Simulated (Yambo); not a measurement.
System: antifluorite-type Be$_{2}$C, space group Fm-3m (No. 225), 3 atoms in the primitive cell; cubic a = 4.330 Å. Starting point: PBEsol, PseudoDojo 0.4.1 SR PBEsol standard, no spin polarisation, no spin-orbit coupling, 6×6×6 k mesh, 1197 eV cutoff, fixed occupations (Yambo 5.3.0). Many-body step: G0W0 with frequency dependence of W plasmon pole, bands in the response 156, bands in the self-energy 156, cutoff of the response matrix 12 Ry and cutoff of exchange and Vxc 88 Ry.

In PBEsol the smallest gap over these k points is 1.08 eV, with direct gaps of 4.12 eV at Γ and 5.83 eV at X.

**What does G0W0 give?**

Over the k points that were corrected, the smallest gap goes from 1.08 eV in PBEsol (Γ to X) to 1.84 eV in G0W0 (Γ to X), a change of +0.76 eV (+71 %). Counted from the valence top, the lowest empty level moves by +1.15 eV at Γ and +0.76 eV at X: a spread of 0.39 eV on a mean of 0.95 eV, so one scissor shift doesn't describe this level. Only two empty levels a point were corrected, so a higher one could drop under them. The top filled level also moves against the valence top, by −0.26 eV at X. The quasiparticle weight (renormalisation factor) lies between 0.79 and 0.83 for the top filled and first empty levels.

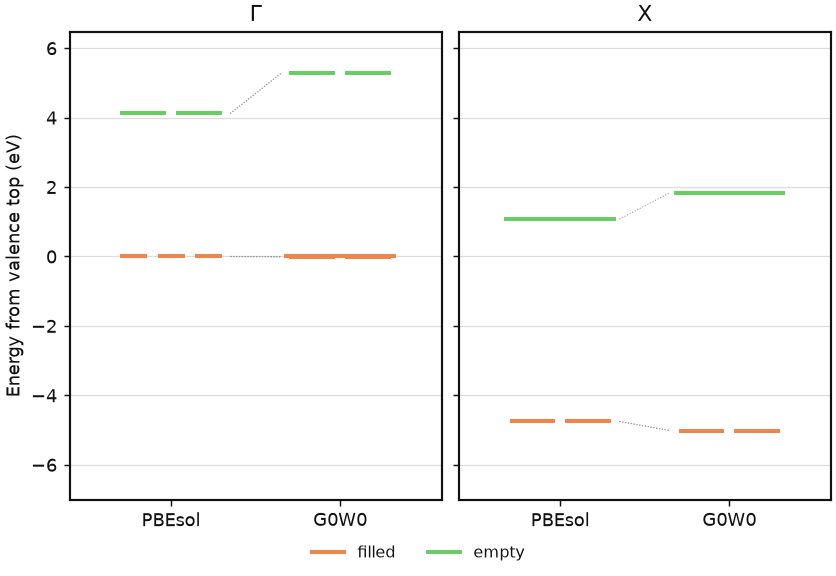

Levels at Γ and X in PBEsol and in G0W0, each set counted from its own valence top. Only the states that were corrected are drawn, so degenerate partners can be missing.

| k point | PBEsol direct gap (eV) | G0W0 direct gap (eV) |
| --- | --- | --- |
| Γ | 4.12 | 5.27 |
| X | 5.83 | 6.86 |

The k mesh is thin for GW. Bands, cutoffs and mesh are finite, so these values aren't at the basis limit.

Cost: the Yambo run behind this (3 atoms in its input) needed 20 min (wall time) on one thread of Intel Xeon Platinum 8259CL (Skylake/Cascade Lake). The host was shared with other jobs, which can slow a run. The ground-state run before it isn't counted.
